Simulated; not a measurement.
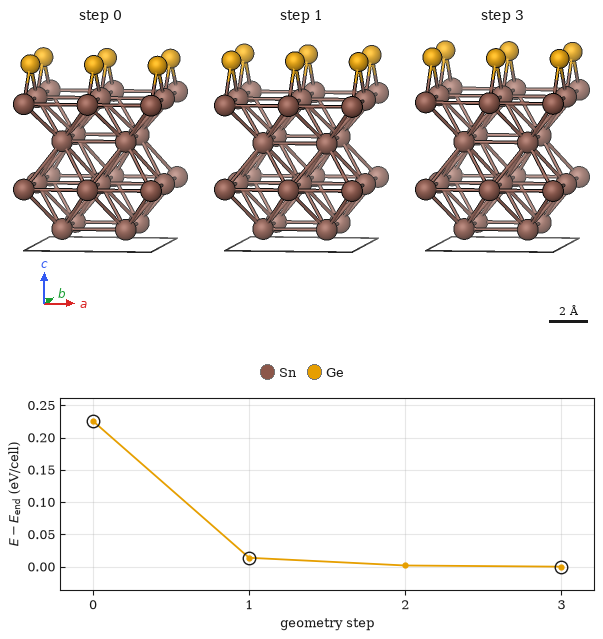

Frames of a constrained relaxation of a slab of composition Sn4Ge (cut from the I4/mmm phase), marked on the history of the run. The picture is a ball-and-stick view of the 2 × 2 repeat of the cell, outlined in the plane, without the vacuum, seen slightly off an axis.

Case: Ge put at a bridge Sn-Sn site. The slab is the (1 1 0) face of Sn with Ge on it. 2 atoms are held fixed.

All numbers below come from DFT PBEsol, scalar-relativistic, plane waves, PAW. Set-up: plane-wave cutoff 420 eV; k-point mesh 9 × 9 × 1; occupations gaussian; smearing width 0.1 eV; no spin polarisation; dipole correction; atoms relaxed in a fixed cell; force threshold 0.03 eV/Å; at most 70 steps.

> Describe the path.

The atom that moves furthest is the Ge atom (0.37 Å along the normal (+c)). By element the largest moves are Ge 0.37 Å, Sn 0.10 Å. The lattice vectors keep their values. Near-neighbour distances that change, for instance: Ge–Sn 2.599 → 2.809 Å, Sn–Sn 3.141 → 3.233 Å, Sn–Sn 3.325 → 3.412 Å, Sn–Sn 3.339 → 3.313 Å. Bond angles that change, for instance: Sn–Ge–Sn 82.1° → 74.8°. Over 3 geometry steps the energy falls by 0.226 eV per cell of the calculation. Largest force component left free by the constraints: 1.6 eV/Å at the start, 0.019 eV/Å at the end. From step 0 to 1: the Ge atom moves most (0.20 Å), energy −0.212 eV per cell of the calculation. From step 1 to 3: Sn and Ge atoms move most (0.17 Å), energy −13.8 meV per cell of the calculation.

Limits of the set-up: the periodic images lie only 3.4 Å apart, so the values are limited by the cell's size.

The PBEsol relaxation behind this (5 atoms in its input) needed 4.1 min of wall time on one thread of Arm Neoverse V1, with a peak memory of 0.72 GiB. Command: `dft run input.yaml --threads 1 --pin off --max-ram 2560MiB --backend cpu --events-out ev --progress --plain --runs-dir out`. The host was shared, and the program was a development build.
